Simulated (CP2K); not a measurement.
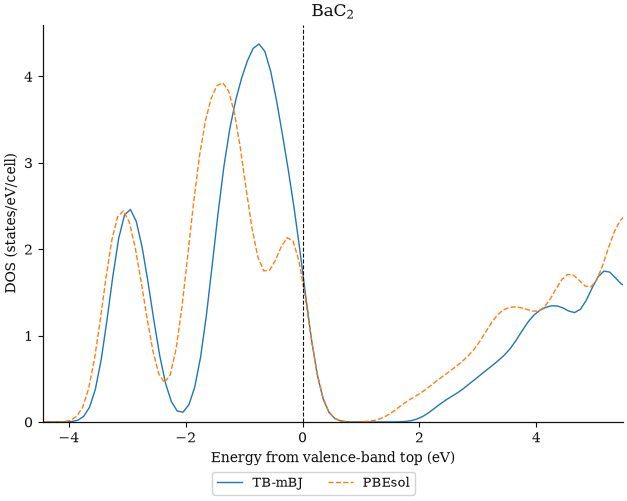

Total densities of states of BaC2, space group I4/mmm (No. 139), 3 atoms in the primitive cell (a = 4.407 Å, c = 7.269 Å (tetragonal axes)), by two methods on the same cell. The DOS curves are built from the levels of the k mesh with Gaussians 0.55 eV wide, which also blur the band edges; ripples of that width can come from the mesh. Each is counted from its own valence-band top.

What changes from one method to the other?

Answer. TB-mBJ gives a gap of 2.13 eV and PBEsol gives a gap of 1.48 eV. In the window shown, the tallest filled peak lies at −0.7 eV in TB-mBJ and −1.4 eV in PBEsol.

Settings. TB-mBJ: POTENTIAL_UZH Ba GTH-PBE-q10, C GTH-PBE-q4; TZVP-MOLOPT-PBE-GTH basis, no spin polarisation, no spin-orbit coupling, 9×9×9 k mesh, Fermi-Dirac smearing of 0.05 eV (CP2K 2026.2). PBEsol: POTENTIAL_UZH Ba GTH-PBE-q10, C GTH-PBE-q4; TZVP-MOLOPT-PBE-GTH basis, no spin polarisation, no spin-orbit coupling, 9×9×9 k mesh, Fermi-Dirac smearing of 0.05 eV (CP2K).

Gaps are the smallest over all k points computed. The potentials were made for another functional. The basis of atomic orbitals isn't converged, which shifts gaps and empty levels. Spin-orbit coupling is left out, which matters for Ba. The cell comes from a database of computed structures, and whether it is the stable form of this composition wasn't checked. LDA, GGA and most meta-GGA functionals understate gaps. TB-mBJ: this is a model potential without an energy functional, so only levels have meaning. TB-mBJ: with pseudopotentials the parameter c of TB-mBJ lacks the core density, which can leave the gap too small.

Wall time of the runs with 3 atoms in the input: PBEsol band structure, 84 s on one thread of Arm Neoverse V2; TB-mBJ band structure, 3.7 min on one thread of AMD EPYC 9R45 (Zen 5). Launch command: `OMP_NUM_THREADS=1 cp2k.psmp -i bac2_bands.inp -o bac2_bands.out`. Each time covers all that its run computed. The hosts were shared with other jobs.
